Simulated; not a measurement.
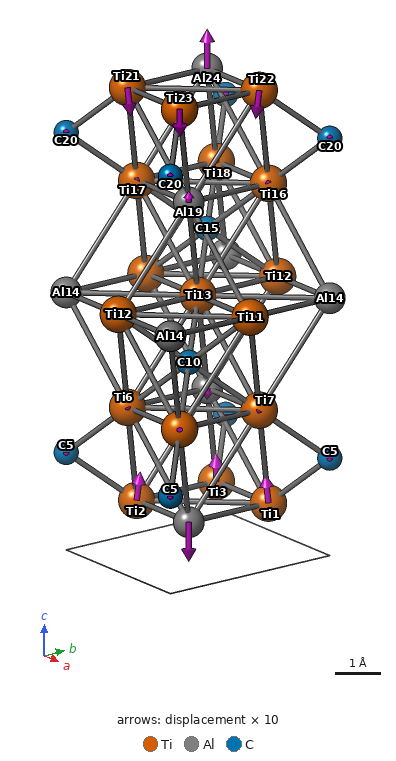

A (1 1 1) slab of Ti₃AlC as cut from the relaxed bulk. The purple arrows show how the atoms are displaced, magnified 10 times. Style: ball-and-stick. Shown: the cell of the calculation, outlined in the plane, without the vacuum, slightly off an axis.

Computed with DFT PBE, scalar-relativistic, plane waves, PAW. Set-up: plane-wave cutoff 420 eV; occupations gaussian; smearing width 0.1 eV; no spin polarisation. The k-mesh is chosen for each cell (6×6×14, 6×6×1).

Q: Describe the change and its computed effect.

A: The atoms of the slab are relaxed at the bulk's in-plane cell. The slab isn't stoichiometric; relaxing it gains 0.029 J/m². The top spacing, between the Ti3Al and C planes, goes from 1.21 to 1.17 Å (−3.0 %), the bottom one (Ti3Al to C) from 1.21 to 1.17 Å (−3.0 %). The top plane rumples by 0.16 Å. The work function of the top face goes from 4.21 to 4.32 eV. The lattice vectors keep their values. The largest moves relative to the layer's centre, 0.091 Å, are those of Al atoms. By element the largest moves are Al 0.091 Å, Ti 0.066 Å, C 0.009 Å. Some distances before and after: Al–Ti 2.955 → 2.875 to 3.021 Å, Ti–Ti 2.955 → 2.900 to 2.970 Å, C–Ti 2.089 → 2.055 to 2.094 Å.

Wall-clock times, where recorded: PBE single point (2 runs, 5 to 24 atoms), 15 to 88 s each; PBE relaxation (24 atoms), 5.2 min. They ran on 2 threads of Intel Xeon at 2.5 GHz (Skylake/Cascade Lake). Each time covers all that its run computed. The hosts were shared, so the times are rough. The program was a development build.
